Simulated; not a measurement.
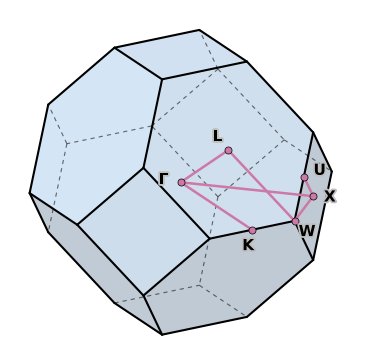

For ZnO, the end point of a relaxation with the program, DFT, PBE, PAW with the program's default frozen-core files, scalar-relativistic; the starting structure was generated, so it need not be a known form of this composition: the figure shows the first Brillouin zone with its special points and a band path. Symmetry computed with spglib at a tolerance of 0.002 Å; standard conventional cell.

Labels and path follow the convention of Hinuma et al. (2017), as computed by seekpath.

> What lattice type do the shape and the labels point to?

A face-centred cubic lattice (cF; extended symbol cF2). The zone is a truncated octahedron in its combinatorial type: 14 faces (6 with 4 edges, 8 with 6 edges), 36 edges, 24 vertices.

> Write the standard path through the labelled points.

Γ–X–U | K–Γ–L–W–X

Run time: the run behind this (2 atoms in its input) took 22 s (wall time) on one thread (processor not recorded). The program was a development build.
